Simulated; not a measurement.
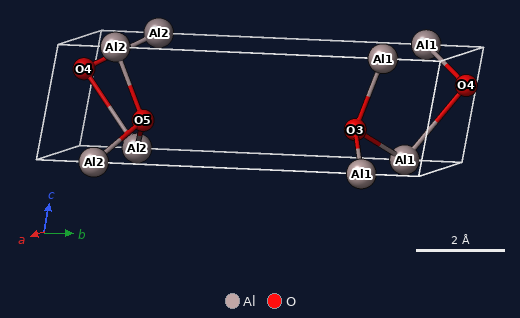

The structure as given in the input (ball-and-stick view of the cell of the calculation, set on other vectors, seen slightly off an axis; atoms are numbered from 1 in the order of the input). An atom can appear more than once, as a periodic image.

# What a change does: single-point calculation on Al2O3

System: Al2O3 (Pm, 5 atoms in the cell).
Method of run A: DFT r2SCAN, scalar-relativistic, plane waves, PAW, no spin polarisation.

The structure derives from a Materials Project entry. Text and figures count atoms from 1; the logs count them from 0 in places.

Input file, run A:
```yaml
crystal:
  lattice:
    - [2.8843249483, 0.0, 0.0]
    - [-1.4421624742, 2.497898678, 0.0]
    - [0.0, 0.0, 9.33675446]
  atoms:
    - { symbol: Al, position: [0.0, 0.0, 0.14999233] }
    - { symbol: Al, position: [0.0, 0.0, 0.85000767] }
    - { symbol: O, position: [0.3333333333, 0.6666666667, 0.22231692] }
    - { symbol: O, position: [0.5506580589, 0.2484091384, 0.0] }
    - { symbol: O, position: [0.3333333333, 0.6666666667, 0.77768308] }
basis:
  ecutwfc: 500
kpoints:
  mp_grid: { grid: [12, 12, 4] }
hamiltonian:
  xc: r2scan
scf:
  occupations: { method: gaussian, width: 0.05 }
output:
  forces: true
  stress: true
  eigenvalues: true
```

Command:
```bash
dft run input.yaml --threads 1 --pin off --max-ram 2560MiB --backend cpu --events-out ev --progress --plain --runs-dir out
```

Hardware: 1 thread of Intel Xeon (Granite Rapids), 176 GiB of memory available, shared host.

Output, shortened to warnings, some set-up lines, iterations and results (run A):
```
Basis set: ecut = 500 eV, 1679 PW (Γ), exchange–correlation on 96×96×288 points (64 copies of the dense FFT grid, shifted against one another)
Symmetry: 2 space group operations
k-points: 222 of 576 (time reversal used)
Initial density: superposition of atomic densities (neutral atoms: chi_scale 0, normalization atom), corrected by the library's trained network
[...]
SCF iter   1: F=—  HF=-2793.681450 eV  |F-HF|=—  |Δ(HF+E_count)|=         —  Δρ=7.27e-3  dr2=5.08e-2  dr2_τ=3.01e-1  ethr=1.77e-3  ⟨swp⟩=8.3  Hψ=26895  notcnv=0
SCF iter   2: F=—  HF=-2793.898165 eV  |F-HF|=—  |Δ(HF+E_count)|=   2.17e-1  Δρ=5.40e-3  dr2=1.03e-2  dr2_τ=1.67e-3  ethr=2.12e-4  ⟨swp⟩=3.0  Hψ=9930  notcnv=0  defer=222
SCF iter   3: F=—  HF=-2793.898838 eV  |F-HF|=—  |Δ(HF+E_count)|=   6.73e-4  Δρ=2.62e-3  dr2=3.11e-3  dr2_τ=4.43e-4  ethr=4.29e-5  ⟨swp⟩=3.8  Hψ=9059  notcnv=0
SCF iter   4: F=—  HF=-2793.899430 eV  |F-HF|=—  |Δ(HF+E_count)|=   5.92e-4  Δρ=7.45e-4  dr2=2.94e-4  dr2_τ=6.14e-5  ethr=1.30e-5  ⟨swp⟩=3.6  Hψ=8374  notcnv=0
SCF iter   5: F=—  HF=-2793.899451 eV  |F-HF|=—  |Δ(HF+E_count)|=   2.14e-5  Δρ=1.61e-4  dr2=7.32e-6  dr2_τ=1.02e-6  ethr=1.22e-6  ⟨swp⟩=2.4  Hψ=6733  notcnv=0
SCF iter   6: F=—  HF=-2793.899459 eV  |F-HF|=—  |Δ(HF+E_count)|=   7.73e-6  Δρ=6.44e-5  dr2=2.47e-6  dr2_τ=2.27e-7  ethr=3.05e-8  ⟨swp⟩=2.9  Hψ=8109  notcnv=0
SCF iter   7: F=—  HF=-2793.899459 eV  |F-HF|=—  |Δ(HF+E_count)|=   2.66e-7  Δρ=1.87e-5  dr2=1.86e-7  dr2_τ=8.95e-9  ethr=1.03e-8  ⟨swp⟩=2.6  Hψ=6005  notcnv=0
SCF iter   8: F=-2793.899459 eV  HF=-2793.899459 eV  |F-HF|=1.90e-8  |Δ(HF+E_count)|=   6.27e-8  Δρ=6.39e-6  dr2=2.95e-8  dr2_τ=1.60e-9  ethr=4.17e-10  ⟨swp⟩=8.8  Hψ=19611  …
SCF 1 converged in 8 iterations: F = -2793.899459 eV  dr2 = 2.95e-8
SCF converged after 8 iterations
Free energy (F): -2793.899459 eV
Harris-Foulkes:  -2793.899459 eV  (|F-HF|=1.90e-8)
Internal energy: -2793.899459 eV  (E = F + TS)
E sigma→0 (E₀):  -2793.899459 eV
Fermi energy:    4.285466 eV
--- Per-component energies (eV) ---
  E_band       = -118.047460
  E_kinetic    = 590.763972
  E_local      = -2603.353347  (includes V_loc(G=0)·N_el)
  E_nonlocal   = 159.505915
  E_hartree    = 1109.000726
  E_xc         = -298.777928
  E_vxc        = -387.584549  (∫ρ·V_xc dr)
  E_paw        = -1427.706450  (= ΣΔE_a)
  E_vpaw       = -119.587838  (= ΣTr[D̂ρ^β])
  E_aug_tail   = 0.003077  (compensation charges beyond the density's cutoff)
  E_vtau       = 24.200776  (kinetic-family band-sum trace: ∫τ·v_τ [+ j·A + Jᵃ·Aᵃ] dr)
  E_ewald      = -323.119387
  E_core_change = -0.216039  (= ΣΔE_core)
  E_smearing   = -0.000000  (= −TS)
  E_closure    = 0.000000  (closes the sum)
  Σ components = -2793.899459   (vs F -2793.899459, Δ=0.00e0)
--- Forces (eV/Å), atoms counted from 1 ---
  atom   1  Al     0.09712945     0.09418541     0.42682852
  atom   2  Al     0.09712945     0.09418541    -0.42682852
  atom   3  O     -0.27869345    -0.38568207    -0.26797647
  atom   4  O      0.36311432     0.58298528     0.00000000
  atom   5  O     -0.27869345    -0.38568207     0.26797647
  max |Σ_I F_I| component: 1.37e-5 eV/Å
--- Stress (GPa, compression-positive) ---
       -9.005885      -5.033231       0.000000
       -5.033220       1.125490       0.000000
        0.000000       0.000000       0.161541
  P = ⅓ Tr σ = -2.5730 GPa (-25.730 kbar)
```

For run B the input was changed thus:
```diff
-    - { symbol: O, position: [0.5506580589, 0.2484091384, 0.0] }
+    - { symbol: O, position: [0.7826752744, 0.4182575283, -0.0160655398] }
```

What does this change do to the results?

With the same functional and potentials, run B lies 52.2 meV per atom higher. The gap on the mesh goes from 5.57 to 4.73 eV. The pressure goes from −2.57 to −2.04 GPa. The largest force goes from 0.687 to 3.257 eV/Å. The number of SCF iterations is the same. The irreducible k-points go from 222 to 292.

Output, shortened to warnings, some set-up lines, iterations and results (run B):
```
Basis set: ecut = 500 eV, 1679 PW (Γ), exchange–correlation on 96×96×288 points (64 copies of the dense FFT grid, shifted against one another)
Symmetry: 1 space group operations
k-points: 292 of 576 (time reversal used)
Initial density: superposition of atomic densities (neutral atoms: chi_scale 0, normalization atom), corrected by the library's trained network
[...]
SCF iter   1: F=—  HF=-2793.428163 eV  |F-HF|=—  |Δ(HF+E_count)|=         —  Δρ=8.32e-3  dr2=7.84e-2  dr2_τ=3.04e-1  ethr=1.77e-3  ⟨swp⟩=8.5  Hψ=35376  notcnv=0
SCF iter   2: F=—  HF=-2793.637822 eV  |F-HF|=—  |Δ(HF+E_count)|=   2.10e-1  Δρ=5.75e-3  dr2=1.14e-2  dr2_τ=2.27e-3  ethr=3.26e-4  ⟨swp⟩=3.0  Hψ=13090  notcnv=0  defer=292
SCF iter   3: F=—  HF=-2793.637692 eV  |F-HF|=—  |Δ(HF+E_count)|=   1.30e-4  Δρ=2.38e-3  dr2=2.31e-3  dr2_τ=2.71e-4  ethr=4.73e-5  ⟨swp⟩=3.3  Hψ=10161  notcnv=0
SCF iter   4: F=—  HF=-2793.638539 eV  |F-HF|=—  |Δ(HF+E_count)|=   8.47e-4  Δρ=1.13e-3  dr2=6.95e-4  dr2_τ=6.82e-5  ethr=9.61e-6  ⟨swp⟩=3.7  Hψ=10737  notcnv=0
SCF iter   5: F=—  HF=-2793.638552 eV  |F-HF|=—  |Δ(HF+E_count)|=   1.30e-5  Δρ=2.81e-4  dr2=2.89e-5  dr2_τ=5.86e-6  ethr=2.89e-6  ⟨swp⟩=2.2  Hψ=8735  notcnv=0
SCF iter   6: F=—  HF=-2793.638559 eV  |F-HF|=—  |Δ(HF+E_count)|=   7.14e-6  Δρ=8.08e-5  dr2=2.68e-6  dr2_τ=2.54e-7  ethr=1.21e-7  ⟨swp⟩=2.7  Hψ=9565  notcnv=0
SCF iter   7: F=—  HF=-2793.638562 eV  |F-HF|=—  |Δ(HF+E_count)|=   3.11e-6  Δρ=3.16e-5  dr2=5.63e-7  dr2_τ=5.01e-8  ethr=1.12e-8  ⟨swp⟩=2.9  Hψ=10357  notcnv=0
SCF iter   8: F=-2793.638563 eV  HF=-2793.638563 eV  |F-HF|=6.95e-8  |Δ(HF+E_count)|=   4.97e-7  Δρ=1.14e-5  dr2=5.92e-8  dr2_τ=1.16e-8  ethr=4.17e-10  ⟨swp⟩=6.5  Hψ=28790  …
SCF 1 converged in 8 iterations: F = -2793.638563 eV  dr2 = 5.92e-8
SCF converged after 8 iterations
Free energy (F): -2793.638563 eV
Harris-Foulkes:  -2793.638563 eV  (|F-HF|=6.95e-8)
Internal energy: -2793.638563 eV  (E = F + TS)
E sigma→0 (E₀):  -2793.638563 eV
Fermi energy:    4.482161 eV
--- Per-component energies (eV) ---
  E_band       = -117.734644
  E_kinetic    = 590.912920
  E_local      = -2606.750846  (includes V_loc(G=0)·N_el)
  E_nonlocal   = 159.534430
  E_hartree    = 1110.758737
  E_xc         = -298.778669
  E_vxc        = -387.595229  (∫ρ·V_xc dr)
  E_paw        = -1427.688092  (= ΣΔE_a)
  E_vpaw       = -119.562224  (= ΣTr[D̂ρ^β])
  E_aug_tail   = 0.003042  (compensation charges beyond the density's cutoff)
  E_vtau       = 24.200291  (kinetic-family band-sum trace: ∫τ·v_τ [+ j·A + Jᵃ·Aᵃ] dr)
  E_ewald      = -321.414045
  E_core_change = -0.216039  (= ΣΔE_core)
  E_smearing   = -0.000000  (= −TS)
  E_closure    = -0.000000  (closes the sum)
  Σ components = -2793.638563   (vs F -2793.638563, Δ=0.00e0)
--- Forces (eV/Å), atoms counted from 1 ---
  atom   1  Al    -0.10549975    -0.20068390    -0.49378251
  atom   2  Al    -0.03767233     0.12786774    -1.52624789
  atom   3  O      0.36640992     0.29600424    -0.65834567
  atom   4  O     -0.89564333    -0.73785405     3.04325612
  atom   5  O      0.67240305     0.51467756    -0.36479586
  max |Σ_I F_I| component: 8.42e-5 eV/Å
--- Stress (GPa, compression-positive) ---
        1.558596       5.030574      -1.418962
        5.030569      -8.435179      -1.913284
       -1.418956      -1.913267       0.753168
  P = ⅓ Tr σ = -2.0411 GPa (-20.411 kbar)
```

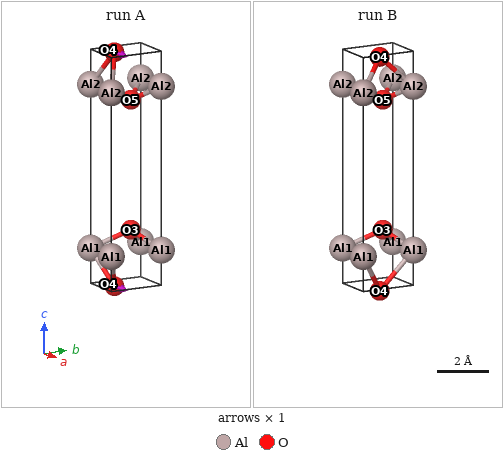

The two input geometries at one scale (ball-and-stick view of the cell of the calculation, seen slightly off an axis). The pink arrows on the first give the shifts of the atoms relative to the cell, at true length. O4 moves most: 0.62 Å. Al stays in place. The cell doesn't change. Among the contacts that change: Al1–O4 1.964 → 2.496 Å, Al2–O4 2.352 → 1.929 Å.

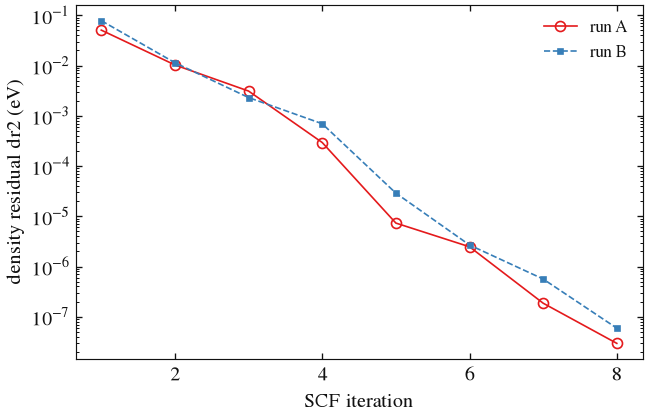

Convergence of the two runs: density residual dr2 against the SCF iteration. Run A takes 8 iterations in all, and run B takes 8.

The two runs side by side:

| quantity | run A | run B |
| --- | --- | --- |
| outcome | converged | converged |
| free energy per atom (eV) | −558.7799 | −558.7277 |
| gap on the mesh (eV) | 5.57 | 4.73 |
| pressure (GPa) | −2.57 | −2.04 |
| largest force (eV/Å) | 0.687 | 3.257 |
| SCF iterations | 8 | 8 |
| irreducible k-points | 222 | 292 |
| plane waves at Γ | 1679 | 1679 |
| wall time (shared host) | 25 s | 35 s |
